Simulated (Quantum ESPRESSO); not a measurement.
# Energy of FeO along an even scaling of the cell

System: FeO (R-3m, 2 atoms in the cell).
Method: Kohn-Sham DFT of a periodic cell, PBEsol, GBRV 1.5 PBEsol, spin-polarised (Quantum ESPRESSO 7.5).

The 7 runs differ only in the geometry, by an even scaling of the cell at fixed fractional positions. The structure derives from an entry of the Crystallography Open Database.

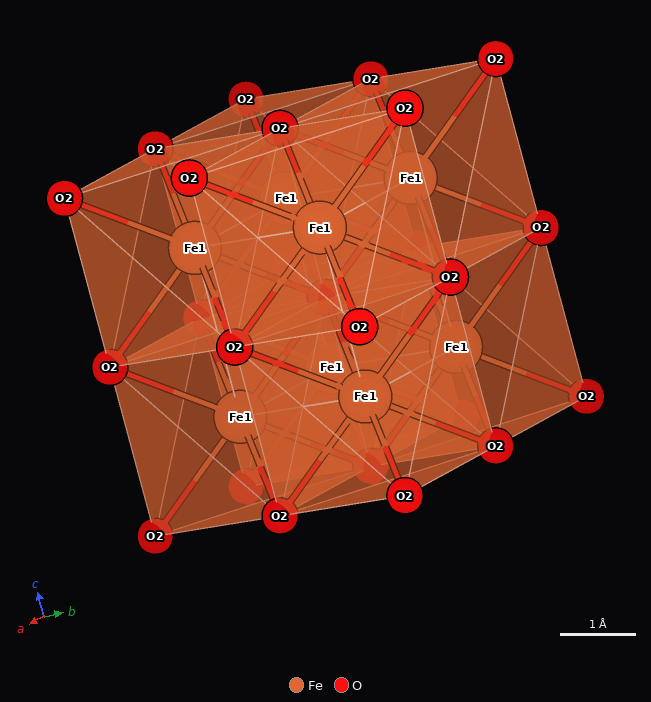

Figure 1. The structure of run 4 (polyhedral view of the reduced cell, seen slightly off an axis; polyhedra are completed across the faces of the cell; atoms are numbered from 1 in the order of the input). An atom can appear more than once, as a periodic image.

## Input file of run 4
```
&CONTROL
  calculation = 'scf'
  prefix = 'pwscf'
  outdir = './tmp'
  pseudo_dir = './pseudo'
  tprnfor = .true.
  tstress = .true.
  disk_io = 'low'
/
&SYSTEM
  ibrav = 0
  celldm(1) = 8
  nat = 2
  ntyp = 2
  ecutwfc = 56
  ecutrho = 448
  nbnd = 21
  occupations = 'smearing'
  smearing = 'fd'
  degauss = 0.00367493
  nspin = 2
  starting_magnetization(1) = 0.1875
  starting_magnetization(2) = 0
/
&ELECTRONS
  conv_thr = 4d-10
  electron_maxstep = 120
  mixing_beta = 0.3
/
ATOMIC_SPECIES
Fe    55.8450 fe_pbesol_v1.5.uspp.F.UPF
O     15.9990 o_pbesol_v1.2.uspp.F.UPF
CELL_PARAMETERS alat
  0.3587694422130   0.2071356340402   0.5951638772153
 -0.3587694422130   0.2071356340402   0.5951638772153
  0.0000000000000  -0.4142712680803   0.5951638772153
ATOMIC_POSITIONS crystal
Fe     0.0000000000    0.0000000000    0.0000000000
O      0.5000000000    0.5000000000    0.5000000000
K_POINTS automatic
11 11 11 0 0 0
```

## File pp_density.in of run 4
```
&INPUTPP
  prefix = 'pwscf'
  outdir = './tmp'
  filplot = 'density.dat'
  plot_num = 0
/
&PLOT
  nfile = 1
  filepp(1) = 'density.dat'
  iflag = 3
  output_format = 6
  fileout = 'density.cube'
/
```

## File pp_potential.in of run 4
```
&INPUTPP
  prefix = 'pwscf'
  outdir = './tmp'
  filplot = 'potential.dat'
  plot_num = 11
/
&PLOT
  nfile = 1
  filepp(1) = 'potential.dat'
  iflag = 3
  output_format = 6
  fileout = 'potential.cube'
/
```

## File pp_spin.in of run 4
```
&INPUTPP
  prefix = 'pwscf'
  outdir = './tmp'
  filplot = 'spin.dat'
  plot_num = 6
/
&PLOT
  nfile = 1
  filepp(1) = 'spin.dat'
  iflag = 3
  output_format = 6
  fileout = 'spin.cube'
/
```

Command:
```bash
OMP_NUM_THREADS=1 mpirun -n 2 pw.x -nk 2 -in pw.in > pw.out
OMP_NUM_THREADS=1 mpirun -n 1 pp.x -in pp_density.in > pp_density.out
OMP_NUM_THREADS=1 mpirun -n 1 pp.x -in pp_potential.in > pp_potential.out
OMP_NUM_THREADS=1 mpirun -n 1 pp.x -in pp_spin.in > pp_spin.out
```

Lattice vectors (Å) and fractional positions of run 4:
```
   1.518821    0.876892    2.519577
  -1.518821    0.876892    2.519577
   0.000000   -1.753783    2.519577
Fe  0.000000  0.000000  0.000000
O   0.500000  0.500000  0.500000
```

Run 6 has the same physical settings and fractional positions; its lattice vectors (Å) are:
```
   1.538808    0.888431    2.552733
  -1.538808    0.888431    2.552733
   0.000000   -1.776862    2.552733
```

## Results, with one run withheld

| run | volume per atom (Å³) | free energy per atom, from the lowest run given (meV) | pressure (GPa) |
| --- | --- | --- | --- |
| 1 | 9.463 | 0.51 | 2.53 |
| 2 | 9.664 | 0.00 | −1.90 |
| 3 | 9.866 | 4.74 | −5.84 |
| 4 | 10.067 | 14.19 | −9.35 |
| 5 | 10.268 | 27.81 | −12.48 |
| 6 | 10.470 | ? | ? |
| 7 | 10.671 | 65.83 | −17.73 |

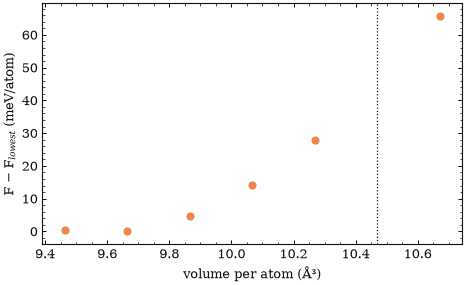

Figure 2. Free energy per atom of the runs given; the dotted line marks run 6.

Estimate the energy of run 6 from the others.

A cubic polynomial in V^(−2/3) (the Birch–Murnaghan form), fitted to the 6 runs given, misses them by at most 0.02 meV per atom. With x = V^(−2/3) − 0.21563 Å⁻², it reads F = 9.9119 − 3425.4 x + 2.8023e+05 x² + 3.7889e+05 x³ (meV per atom). At run 6 it gives 45.21 meV per atom, and the run itself gives 45.16. The slope of the fit gives a pressure −dF/dV of −15.18 GPa there, and the run prints −15.31 GPa. The two needn't agree exactly: the fit is approximate, and the printed stress is taken on a finite basis. The fit has its minimum at 9.582 Å³ per atom, where V d²F/dV² gives 210 GPa. Cell shape and fractional positions are held, so this is the stiffness under even scaling; the relaxed bulk modulus wasn't computed.

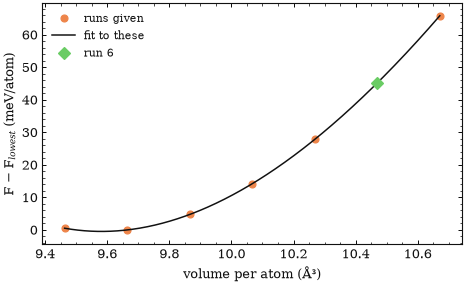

Figure 3. The fit and the withheld run.

## Some lines of the output (run 6)
```
[...]
     total energy              =    -282.35245345 Ry
     total energy              =    -282.39505020 Ry
     total energy              =    -282.40217042 Ry
     total energy              =    -282.40332639 Ry
     total energy              =    -282.40363341 Ry
     total energy              =    -282.40365131 Ry
     total energy              =    -282.40365684 Ry
     total energy              =    -282.40365713 Ry
     total energy              =    -282.40365723 Ry
     the Fermi energy is    13.5571 ev
!    total energy              =    -282.40365727 Ry
     The total energy is F=E-TS. E is the sum of the following terms:
     Computing stress (Cartesian axis) and pressure
          total   stress  (Ry/bohr**3)                   (kbar)     P=     -153.10
```

Run times: 7 timed runs behind this (PBEsol single point; inputs of 2 atoms) took 45 to 59 s of wall time each (median 48 s), on 2 MPI ranks of Arm Neoverse V2. The hosts were shared with other jobs.
